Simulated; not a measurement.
Ga$_{2}$O$_{3}$: single-point calculation (part 2 of 2)

The same run, continued: Ga$_{2}$O$_{3}$ (slab, 30 atoms in the cell); DFT PBEsol, scalar-relativistic, plane waves, PAW, no spin polarisation; cutoff 420 eV, 9×5×1 k-mesh, Gaussian smearing of 0.05 eV. The structure derives from an entry of the Crystallography Open Database.

**Output, continued**
```
  k-point 0: bands = ["-17.7949", "-17.7865", "-17.5576", "-17.2173", "-17.1373", "-16.7163", "-16.5361", "-16.5037", "-16.4887", "-16.2845", "-16.1379", "-16.1297", "-15.9893", "-15.9781", "-15.8957", "-15.8263", "-13.7377", "-13.7377", "-13.0394", "-13.0394", "-12.9312", "-12.9312", "-12.8319", "-12.8319", "-12.7524", "-12.7524", "-12.5611", "-12.5609", "-11.7619", "-11.7607", "-11.7566", "-11.7234", "-11.7120", "-11.7116", "-11.6899", "-11.6657", "-11.6403", "-11.6207", "-11.5680", "-11.5679",
      "-11.5413", "-11.5398", "-11.5188", "-11.4969", "-11.4776", "-11.3965", "-11.3964", "-11.3957", "-11.3945", "-11.3579", "-11.3536", "-11.3533", "-11.3462", "-11.3259", "-11.3237", "-11.2899", "-11.2751", "-11.2734", "-11.2716", "-11.2709", "-11.2525", "-11.2170", "-11.1224", "-11.1206", "-11.0839", "-11.0661", "-10.8952", "-10.7428", "-10.7195", "-10.7195", "-10.6766", "-10.6696", "-10.6397", "-10.6392", "-10.5855", "-10.5855", "-10.4479", "-10.4448", "-5.8032", "-5.5458",
      "-5.0682", "-4.7427", "-4.6051", "-4.3441", "-4.0454", "-3.7822", "-3.3856", "-3.3812", "-3.1123", "-3.0384", "-2.3196", "-2.0182", "-1.9371", "-1.9367", "-1.7779", "-1.5259", "-1.4742", "-1.4619", "-1.4307", "-1.2957", "-1.1859", "-1.0842", "-1.0041", "-0.9161", "-0.9108", "-0.8395", "-0.8018", "-0.7002", "-0.6993", "-0.6154", "-0.5966", "-0.4617", "-0.3666", "-0.1554", "-0.0432", "0.1992", "0.3184", "0.4178", "0.4795", "0.4836",
      "0.5071", "0.6101", "0.6113", "0.6300", "0.8752", "0.8999", "1.4060", "1.4550", "1.8498", "1.9420", "2.0116", "2.0116", "2.2813", "2.3336", "4.0694", "5.1239", "6.0393", "6.7300", "7.3141", "7.4406", "7.5386", "7.6110", "7.9067", "7.9479", "8.0113", "8.0269", "8.1133", "8.3972", "8.6056", "8.6416", "8.9059", "9.0054", "9.3431", "9.7396", "10.0171", "10.0982", "10.4579", "10.5977", "10.6770", "10.9097",
      "10.9291", "11.2283"]
  k-point 1: bands = ["-17.7532", "-17.7475", "-17.5022", "-17.2116", "-17.1424", "-16.7838", "-16.6341", "-16.5760", "-16.5385", "-16.2256", "-16.1048", "-16.0964", "-16.0271", "-15.9827", "-15.8861", "-15.8078", "-13.7405", "-13.7405", "-13.0395", "-13.0395", "-12.9287", "-12.9287", "-12.8335", "-12.8335", "-12.7525", "-12.7525", "-12.5844", "-12.5843", "-11.7653", "-11.7636", "-11.7584", "-11.7297", "-11.7136", "-11.7131", "-11.6918", "-11.6767", "-11.6493", "-11.6221", "-11.5737", "-11.5708",
      "-11.5451", "-11.5378", "-11.5166", "-11.5088", "-11.4964", "-11.4481", "-11.4232", "-11.4039", "-11.3970", "-11.3960", "-11.3601", "-11.3577", "-11.3528", "-11.3469", "-11.3326", "-11.3123", "-11.2728", "-11.2710", "-11.2700", "-11.2691", "-11.2580", "-11.2160", "-11.1678", "-11.1465", "-11.0642", "-10.9201", "-10.7818", "-10.7196", "-10.7196", "-10.6872", "-10.6835", "-10.6361", "-10.6334", "-10.6048", "-10.5849", "-10.5849", "-10.3720", "-10.3677", "-5.7832", "-5.4660",
      "-5.0127", "-4.7831", "-4.5330", "-4.3287", "-4.1601", "-3.9071", "-3.6967", "-3.1723", "-2.8452", "-2.5938", "-2.4275", "-2.0685", "-1.9966", "-1.9901", "-1.9358", "-1.7377", "-1.6905", "-1.6692", "-1.4855", "-1.4096", "-1.2177", "-1.1917", "-1.1386", "-1.0880", "-1.0450", "-0.9188", "-0.7925", "-0.7076", "-0.6942", "-0.5455", "-0.3479", "-0.1856", "-0.1456", "-0.0230", "0.1390", "0.1803", "0.2622", "0.4222", "0.4486", "0.4556",
      "0.4688", "0.4890", "0.5060", "0.5896", "0.7001", "1.0379", "1.4033", "1.4188", "1.9121", "1.9308", "2.0121", "2.0122", "2.6560", "2.6777", "4.4383", "5.3212", "6.1715", "6.6489", "6.9585", "7.2564", "7.4022", "7.4452", "7.6660", "7.7911", "7.9297", "7.9390", "8.0511", "8.3205", "8.5884", "8.8475", "8.9047", "9.0572", "9.3050", "9.5537", "9.8364", "10.3279", "10.4002", "10.4946", "10.6104", "10.7576",
      "10.8845", "11.0932"]
  k-point 2: bands = ["-17.6733", "-17.6721", "-17.3553", "-17.2098", "-17.1903", "-16.9649", "-16.7425", "-16.6850", "-16.5460", "-16.2097", "-16.0674", "-16.0618", "-16.0428", "-16.0044", "-15.8744", "-15.7842", "-13.7451", "-13.7451", "-13.0397", "-13.0397", "-12.9243", "-12.9243", "-12.8358", "-12.8358", "-12.7526", "-12.7526", "-12.6205", "-12.6204", "-11.7745", "-11.7663", "-11.7613", "-11.7502", "-11.7161", "-11.7154", "-11.6987", "-11.6951", "-11.6573", "-11.6320", "-11.5848", "-11.5764",
      "-11.5484", "-11.5468", "-11.5369", "-11.5135", "-11.4956", "-11.4903", "-11.4667", "-11.4479", "-11.3975", "-11.3957", "-11.3899", "-11.3647", "-11.3574", "-11.3521", "-11.3514", "-11.3395", "-11.2692", "-11.2674", "-11.2672", "-11.2663", "-11.2526", "-11.2145", "-11.1857", "-11.1744", "-10.9867", "-10.8041", "-10.7198", "-10.7198", "-10.7052", "-10.6819", "-10.6582", "-10.6308", "-10.6289", "-10.5840", "-10.5840", "-10.4366", "-10.2459", "-10.2432", "-5.7081", "-5.3472",
      "-5.0353", "-4.8759", "-4.6638", "-4.3233", "-3.8397", "-3.8306", "-3.6876", "-3.0651", "-2.8630", "-2.7990", "-2.3874", "-2.3020", "-2.1698", "-2.0823", "-2.0660", "-1.8475", "-1.8185", "-1.6635", "-1.6101", "-1.4915", "-1.4616", "-1.2454", "-1.1720", "-1.1450", "-0.9506", "-0.8768", "-0.7750", "-0.7512", "-0.6534", "-0.6516", "-0.4278", "-0.1626", "-0.0565", "0.1078", "0.1153", "0.1223", "0.2210", "0.4155", "0.4349", "0.4397",
      "0.4778", "0.5466", "0.5468", "0.7128", "0.7785", "1.0690", "1.3914", "1.3988", "1.9328", "1.9338", "2.0131", "2.0132", "3.1419", "3.1432", "5.3005", "5.8363", "6.1842", "6.3884", "6.6107", "6.8455", "7.0648", "7.3193", "7.3358", "7.4943", "7.6489", "7.7654", "8.0100", "8.1835", "8.6021", "8.7698", "8.9681", "9.2307", "9.3831", "9.6206", "9.7151", "9.9199", "10.0328", "10.3878", "10.4636", "10.5279",
      "10.7159", "10.9404"]
  k-point 22: bands = ["-17.3095", "-17.3095", "-16.5956", "-16.4781", "-16.4354", "-16.3491", "-16.3369", "-16.2834", "-16.2492", "-16.1424", "-16.0768", "-16.0687", "-15.9332", "-15.9305", "-15.8760", "-15.8685", "-13.5923", "-13.5922", "-12.9365", "-12.9365", "-12.8870", "-12.8870", "-12.8293", "-12.8293", "-12.6509", "-12.6509", "-12.3096", "-12.3095", "-11.6460", "-11.6294", "-11.6080", "-11.6007", "-11.5889", "-11.5876", "-11.5692", "-11.5576", "-11.5458", "-11.5413", "-11.5182", "-11.5168",
      "-11.4940", "-11.4798", "-11.4676", "-11.4433", "-11.4338", "-11.4291", "-11.4037", "-11.4020", "-11.3575", "-11.3532", "-11.3231", "-11.2906", "-11.2796", "-11.2685", "-11.2657", "-11.2629", "-11.2376", "-11.2288", "-11.2256", "-11.1973", "-10.9630", "-10.9331", "-10.8613", "-10.8138", "-10.7620", "-10.7433", "-10.7092", "-10.7086", "-10.6593", "-10.6583", "-10.6289", "-10.5778", "-10.5295", "-10.5245", "-10.4515", "-10.4457", "-9.8311", "-9.8297", "-5.7999", "-5.7781",
      "-5.5390", "-5.4364", "-5.3738", "-5.1855", "-5.1214", "-4.9017", "-4.7539", "-4.5177", "-4.1918", "-4.0573", "-3.8136", "-3.4726", "-3.4364", "-3.2251", "-2.9706", "-2.8732", "-2.7715", "-2.6895", "-2.4293", "-2.3019", "-2.1438", "-2.1029", "-2.0492", "-1.8872", "-1.7602", "-1.6488", "-1.3862", "-1.3097", "-1.1832", "-1.1397", "-0.9603", "-0.6700", "-0.5514", "-0.5123", "-0.4716", "-0.3984", "-0.2297", "-0.1032", "-0.0100", "0.0162",
      "0.2431", "0.2860", "0.3713", "0.4205", "0.4901", "0.5689", "0.6293", "0.9055", "1.8042", "1.8067", "2.1838", "2.1860", "3.7522", "3.7527", "6.8778", "7.0170", "7.3184", "7.6801", "8.0215", "8.0409", "8.1261", "8.2716", "8.4220", "8.7073", "8.8068", "9.0918", "9.1176", "9.4829", "9.7264", "9.7671", "9.9555", "10.2512", "10.3383", "10.7003", "10.7587", "11.0126", "11.1548", "11.2982", "11.3159", "11.6820",
      "11.8544", "12.0631"]
```

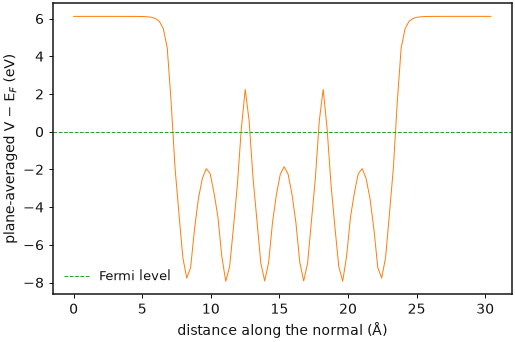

Fig. 1: Plane average of the electrostatic potential energy of an electron across the cell, from the Fermi level. The vacuum level lies 6.12 eV above the Fermi level.

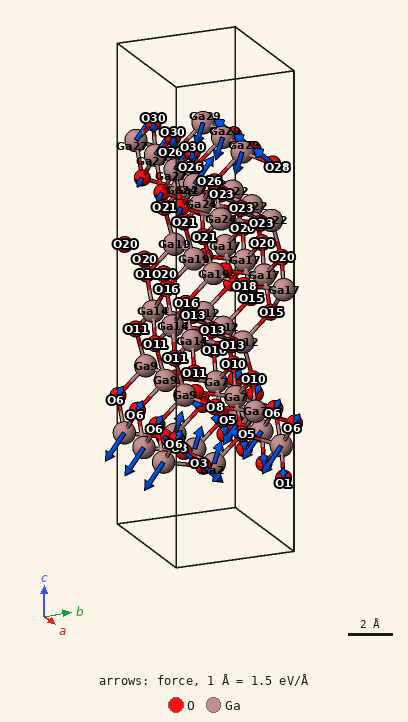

Fig. 2: Forces on the atoms as blue arrows (ball-and-stick view of the 3 × 1 repeat of the cell, with the vacuum cut short, seen slightly off an axis; atoms are numbered from 1 in the order of the input); the smallest are left out. The largest act on Ga4, Ga27 (2.42 eV/Å); O3, O28 (1.96 eV/Å); Ga2, Ga29 (1.73 eV/Å); O5, O26 (0.89 eV/Å), among others. The geometry is not a stationary point of this energy.

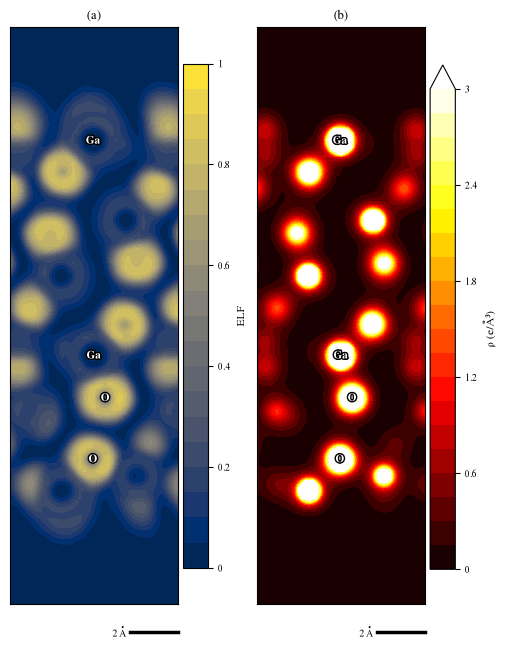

Fig. 3: (a) ELF; (b) valence charge density (pseudo) on the (100) plane of the calculation cell, a cut from vacuum to vacuum. The plane passes through O and Ga nuclei. Ga–O (1.84 Å): ρ at the midpoint is about 0.87 e/Å³; the ELF is about 0.40 at the midpoint. The density dies away to nearly zero in the vacuum. In a PAW calculation such maps are meaningful between the atoms, not at the nuclei.

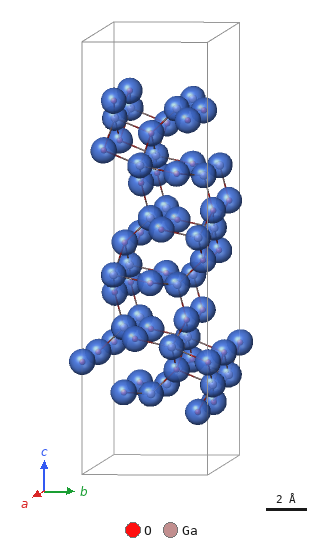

Fig. 4: Isosurface of the valence charge density (pseudo) at 1.5 e/Å³ (blue), seen slightly off an axis. Sticks mark near contacts. At this value the density breaks into separate islands; it holds about 65 % of the electrons treated as valence (semicore included). It is pinched off along the Ga–O (1.84 Å), Ga–O (1.94 Å), Ga–O (2.02 Å) and Ga–O (2.08 Å) contacts. On the grid the lowest density along these lines, outside the cores, is 0.83 e/Å³ (Ga–O, 1.84 Å), 0.63 e/Å³ (Ga–O, 1.94 Å), 0.56 e/Å³ (Ga–O, 2.02 Å) and 0.49 e/Å³ (Ga–O, 2.08 Å).

The PBEsol single point behind this (30 atoms in its input) took 46 s (wall time) on 4 threads of AMD EPYC 9R45 (Zen 5), with a peak memory of 2.9 GiB. Launch command: `dft run input.yaml --threads 4 --pin off --max-ram 10240MiB --backend cpu --events-out ev --progress --plain --runs-dir out`. The host was shared, so the time is rough. The program was a development build.
